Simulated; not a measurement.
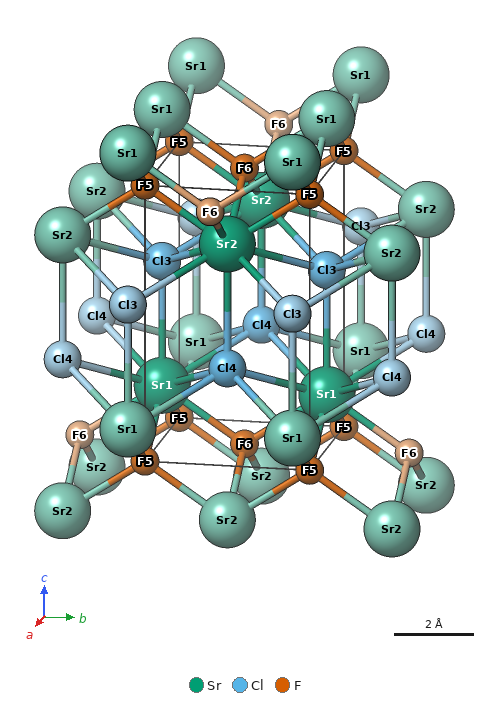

Fig. 1: The input geometry of run A (ball-and-stick view of the cell of the calculation, seen slightly off an axis; neighbours outside the cell are drawn fainter; atoms are numbered from 1 in the order of the input).

## SrClF: a changed input and its effect

System: SrClF (P4/nmm, 6 atoms in the cell).
Method of run A: DFT, PBE, dispersion d4, plane waves, PAW, no spin polarisation.

The structure derives from an entry of the Crystallography Open Database. Text and figures count atoms from 1; the logs count them from 0 in places.

Input, run A:
```yaml
crystal:
  lattice:
    - [4.293979748, 0.0, 0.0]
    - [0.0, 4.293979748, 0.0]
    - [0.0, 0.0, 7.3049814616]
  atoms:
    - { symbol: Sr, position: [0.5, 0.0, 0.1960126025] }
    - { symbol: Sr, position: [0.0, 0.5, 0.8039873975] }
    - { symbol: Cl, position: [0.5, 0.0, 0.6469223507] }
    - { symbol: Cl, position: [0.0, 0.5, 0.3530776493] }
    - { symbol: F, position: [0.0, 0.0, 0.0] }
    - { symbol: F, position: [0.5, 0.5, 0.0] }
basis:
  ecutwfc: 420
kpoints:
  mp_grid: { grid: [6, 6, 4] }
hamiltonian:
  xc: pbe
  dispersion: d4
scf:
  occupations: { method: gaussian, width: 0.02 }
  algorithm: density_mixing
output:
  forces: true
  eigenvalues: true
  stress: true
relax:
  adjacent_minimum: "off"
  f_tol: 0.1
  max_steps: 30
  cell: { stress_tol: 0.1, fix: [volume] }
  max_displacement: 0.05
```

Command:
```bash
dft run input.yaml --threads 1 --pin off --max-ram 2560MiB --backend cpu --events-out ev --progress --plain --runs-dir out
```

Hardware: 1 thread of Intel Xeon @ 2.50GHz (Skylake/Cascade Lake), 192 GiB of memory available, shared host.

Output, shortened to warnings, some set-up lines, iterations and results (run A):
```
Basis set: ecut = 420 eV, 2617 PW (Γ), exchange–correlation on 60×60×100 points (8 copies of the dense FFT grid, shifted against one another)
Symmetry: 16 space group operations
k-points: 30 of 144
Initial density: superposition of atomic densities (neutral atoms: chi_scale 0, normalization atom), corrected by the library's trained network
[...]
SCF iter   1: F=—  HF=-10878.796374 eV  |F-HF|=—  |Δ(HF+E_count)|=         —  Δρ=5.66e-4  dr2=3.56e-4  ethr=1.77e-3  ⟨swp⟩=11.2  Hψ=5483  notcnv=0
SCF iter   2: F=—  HF=-10878.799431 eV  |F-HF|=—  |Δ(HF+E_count)|=   3.06e-3  Δρ=4.97e-4  dr2=1.90e-4  ethr=7.41e-7  ⟨swp⟩=3.7  Hψ=2621  notcnv=0  defer=37
SCF iter   3: F=—  HF=-10878.799508 eV  |F-HF|=—  |Δ(HF+E_count)|=   7.65e-5  Δρ=2.30e-4  dr2=3.73e-5  ethr=3.95e-7  ⟨swp⟩=2.0  Hψ=1033  notcnv=0  defer=37
SCF iter   4: F=—  HF=-10878.799678 eV  |F-HF|=—  |Δ(HF+E_count)|=   1.71e-4  Δρ=5.53e-5  dr2=3.84e-6  ethr=7.77e-8  ⟨swp⟩=2.0  Hψ=1453  notcnv=0  defer=37
SCF iter   5: F=—  HF=-10878.799682 eV  |F-HF|=—  |Δ(HF+E_count)|=   3.58e-6  Δρ=3.39e-5  dr2=1.68e-6  ethr=7.99e-9  ⟨swp⟩=2.0  Hψ=1271  notcnv=0  defer=37
[... 47 lines ...]
SCF iter   4: F=—  HF=-10878.809460 eV  |F-HF|=—  |Δ(HF+E_count)|=   2.66e-9  Δρ=2.11e-6  dr2=2.97e-9  ethr=2.00e-10  ⟨swp⟩=2.0  Hψ=1446  notcnv=0
SCF iter   5: F=—  HF=-10878.809460 eV  |F-HF|=—  |Δ(HF+E_count)|=   1.31e-9  Δρ=7.34e-7  dr2=3.88e-10  ethr=6.19e-12  ⟨swp⟩=2.3  Hψ=1447  notcnv=0
SCF iter   6: F=-10878.809460 eV  HF=-10878.809460 eV  |F-HF|=1.82e-12  |Δ(HF+E_count)|=  5.55e-10  Δρ=1.55e-7  dr2=4.12e-11  ethr=1.00e-12  ⟨swp⟩=5.1  Hψ=3464  notcnv=0
SCF 7 converged in 6 iterations: F = -10878.809460 eV  dr2 = 4.12e-11
relax step   7: F+E_penalty+E_count = -10878.80946005 eV  Δ(F+E_penalty+E_count) = -1.495e-3 eV  max|allowed force component| = 4.089e-3 eV/Å  Δτ_max = 0.0000 Å  P = -4.033 …
basis re-selected at this cell: Δ(F+E_penalty+E_count) = -1.495e-3 eV, ΔP = +0.017 GPa vs the last step (what re-selecting the basis moved, of the pressure what is left beyond the Pulay correction that the steps carried, after the strain that the cell walked since its last selection, with what the …
SCF converged after 6 iterations
Free energy (F): -10878.809460 eV
Harris-Foulkes:  -10878.809460 eV  (|F-HF|=1.82e-12)
Internal energy: -10878.809460 eV  (E = F + TS)
E sigma→0 (E₀):  -10878.809460 eV
Fermi energy:    6.074878 eV
--- Per-component energies (eV) ---
  E_band       = -308.199085
  E_kinetic    = 1223.378447
  E_local      = -3415.362496  (includes V_loc(G=0)·N_el)
  E_nonlocal   = 607.009829
  E_hartree    = 1129.229388
  E_xc         = -722.100527
  E_vxc        = -774.592451  (∫ρ·V_xc dr)
  E_paw        = -7108.767053  (= ΣΔE_a)
  E_vpaw       = -207.095313  (= ΣTr[D̂ρ^β])
  E_aug_tail   = 0.004281  (compensation charges beyond the density's cutoff)
  E_ewald      = -2591.361580
  E_disp       = -0.839749  (pairwise vdW)
  E_smearing   = -0.000000  (= −TS)
  E_closure    = 0.000000  (closes the sum)
  Σ components = -10878.809460   (vs F -10878.809460, Δ=0.00e0)
--- Forces (eV/Å), atoms counted from 1 ---
  atom   1  Sr     0.00000000     0.00000000    -0.00408944
  atom   2  Sr     0.00000000     0.00000000     0.00408944
  atom   3  Cl     0.00000000     0.00000000    -0.00298272
  atom   4  Cl     0.00000000     0.00000000     0.00298272
  atom   5  F      0.00000000     0.00000000    -0.00000000
  atom   6  F      0.00000000     0.00000000     0.00000000
  max |Σ_I F_I| component: 2.08e-17 eV/Å
--- Stress (GPa, compression-positive) ---
       -4.080241       0.000000       0.000000
        0.000000      -4.080241       0.000000
        0.000000       0.000000      -3.937476
  P = ⅓ Tr σ = -4.0327 GPa (-40.327 kbar)
--- Relaxed structure (6 steps of the walk, 6 accepted, 1 SCFs on fresh bases) ---
  F+E_penalty+E_count = -10878.80946005 eV   max|allowed force component| = 4.089e-3 eV/Å   (the final SCF, on the basis selected at the relaxed cell)
  cell:  # Å, volume = 134.6912 Å³
[...]
```

For run B the input was changed thus:
```diff
-  dispersion: d4
-  algorithm: density_mixing
-  f_tol: 0.1
+  f_tol: 0.01
-  max_displacement: 0.05
```

What does this change do to the results?

The total energies belong to different models, so their difference says nothing on which is more stable or more accurate. The pressure goes from −4.03 to −3.02 GPa. The dispersion correction adds attraction between all atoms, which pulls the cell inwards and lowers the pressure. The SCF takes 42 iterations over all geometry steps against 43.

Output, shortened to warnings, some set-up lines, iterations and results (run B):
```
Basis set: ecut = 420 eV, 2617 PW (Γ), exchange–correlation on 60×60×100 points (8 copies of the dense FFT grid, shifted against one another)
Symmetry: 16 space group operations
k-points: 30 of 144
Initial density: superposition of atomic densities (neutral atoms: chi_scale 0, normalization atom), corrected by the library's trained network
[...]
SCF iter   1: F=—  HF=-10877.956155 eV  |F-HF|=—  |Δ(HF+E_count)|=         —  Δρ=5.66e-4  dr2=3.56e-4  ethr=1.77e-3  ⟨swp⟩=11.2  Hψ=5483  notcnv=0
SCF iter   2: F=—  HF=-10877.959212 eV  |F-HF|=—  |Δ(HF+E_count)|=   3.06e-3  Δρ=4.97e-4  dr2=1.90e-4  ethr=7.41e-7  ⟨swp⟩=3.7  Hψ=2621  notcnv=0  defer=37
SCF iter   3: F=—  HF=-10877.959289 eV  |F-HF|=—  |Δ(HF+E_count)|=   7.65e-5  Δρ=2.30e-4  dr2=3.73e-5  ethr=3.95e-7  ⟨swp⟩=2.0  Hψ=1033  notcnv=0  defer=37
SCF iter   4: F=—  HF=-10877.959459 eV  |F-HF|=—  |Δ(HF+E_count)|=   1.71e-4  Δρ=5.53e-5  dr2=3.84e-6  ethr=7.77e-8  ⟨swp⟩=2.0  Hψ=1453  notcnv=0  defer=37
SCF iter   5: F=—  HF=-10877.959463 eV  |F-HF|=—  |Δ(HF+E_count)|=   3.58e-6  Δρ=3.39e-5  dr2=1.68e-6  ethr=7.99e-9  ⟨swp⟩=2.0  Hψ=1271  notcnv=0  defer=37
[... 46 lines ...]
SCF iter   4: F=—  HF=-10877.969769 eV  |F-HF|=—  |Δ(HF+E_count)|=   5.45e-9  Δρ=2.11e-6  dr2=2.80e-9  ethr=2.33e-10  ⟨swp⟩=2.1  Hψ=1411  notcnv=0
SCF iter   5: F=—  HF=-10877.969769 eV  |F-HF|=—  |Δ(HF+E_count)|=   1.51e-9  Δρ=7.27e-7  dr2=3.49e-10  ethr=5.84e-12  ⟨swp⟩=2.3  Hψ=1561  notcnv=0
SCF iter   6: F=-10877.969769 eV  HF=-10877.969769 eV  |F-HF|=7.28e-12  |Δ(HF+E_count)|=  5.78e-10  Δρ=1.41e-7  dr2=3.36e-11  ethr=1.00e-12  ⟨swp⟩=5.1  Hψ=3370  notcnv=0
SCF 7 converged in 6 iterations: F = -10877.969769 eV  dr2 = 3.36e-11
relax step   7: F+E_penalty+E_count = -10877.96976880 eV  Δ(F+E_penalty+E_count) = -1.537e-3 eV  max|allowed force component| = 8.752e-4 eV/Å  Δτ_max = 0.0000 Å  P = -3.015 …
basis re-selected at this cell: Δ(F+E_penalty+E_count) = -1.537e-3 eV, ΔP = +0.017 GPa vs the last step (what re-selecting the basis moved, of the pressure what is left beyond the Pulay correction that the steps carried, after the strain that the cell walked since its last selection, with what the …
SCF converged after 6 iterations
Free energy (F): -10877.969769 eV
Harris-Foulkes:  -10877.969769 eV  (|F-HF|=7.28e-12)
Internal energy: -10877.969769 eV  (E = F + TS)
E sigma→0 (E₀):  -10877.969769 eV
Fermi energy:    6.075461 eV
--- Per-component energies (eV) ---
  E_band       = -308.215042
  E_kinetic    = 1223.406040
  E_local      = -3418.404356  (includes V_loc(G=0)·N_el)
  E_nonlocal   = 607.013441
  E_hartree    = 1130.733764
  E_xc         = -722.108717
  E_vxc        = -774.603706  (∫ρ·V_xc dr)
  E_paw        = -7108.769590  (= ΣΔE_a)
  E_vpaw       = -207.098135  (= ΣTr[D̂ρ^β])
  E_aug_tail   = 0.004281  (compensation charges beyond the density's cutoff)
  E_ewald      = -2589.844631
  E_smearing   = -0.000000  (= −TS)
  E_closure    = -0.000000  (closes the sum)
  Σ components = -10877.969769   (vs F -10877.969769, Δ=0.00e0)
--- Forces (eV/Å), atoms counted from 1 ---
  atom   1  Sr     0.00000000     0.00000000    -0.00081313
  atom   2  Sr     0.00000000     0.00000000     0.00081313
  atom   3  Cl     0.00000000     0.00000000     0.00087515
  atom   4  Cl     0.00000000     0.00000000    -0.00087515
  atom   5  F      0.00000000     0.00000000     0.00000000
  atom   6  F      0.00000000     0.00000000    -0.00000000
  max |Σ_I F_I| component: 0.00e0 eV/Å
--- Stress (GPa, compression-positive) ---
       -3.064790      -0.000000       0.000000
       -0.000000      -3.064790       0.000000
        0.000000       0.000000      -2.915620
  P = ⅓ Tr σ = -3.0151 GPa (-30.151 kbar)
--- Relaxed structure (6 steps of the walk, 6 accepted, 1 SCFs on fresh bases) ---
  F+E_penalty+E_count = -10877.96976880 eV   max|allowed force component| = 8.752e-4 eV/Å   (the final SCF, on the basis selected at the relaxed cell)
  cell:  # Å, volume = 134.6912 Å³
    - [4.233256608749669, 2.016651203420725e-35, 0.0]
[...]
```

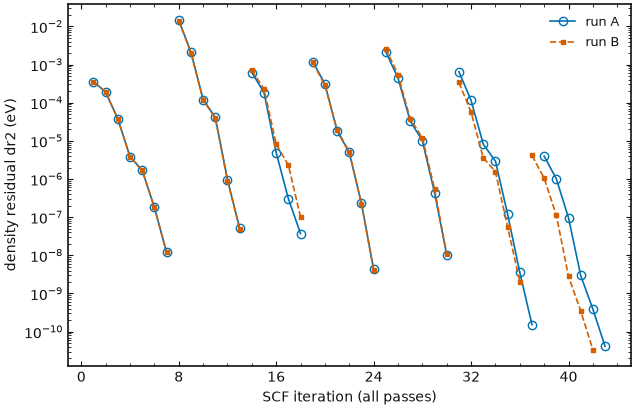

Fig. 2: Convergence of the two runs: density residual dr2 against the SCF iteration. A break in a curve parts two SCF passes. Run A takes 43 iterations in all, and run B takes 42.

The two runs side by side:

| quantity | run A | run B |
| --- | --- | --- |
| outcome | converged | converged |
| free energy per atom (eV) | −1813.1349 | −1812.9950 |
| gap on the mesh (eV) | 5.37 | 5.37 |
| pressure (GPa) | −4.03 | −3.02 |
| largest force (eV/Å) | 0.004 | 0.001 |
| SCF iterations | 43 | 42 |
| irreducible k-points | 30 | 30 |
| wall time (shared host) | 61 s | 57 s |
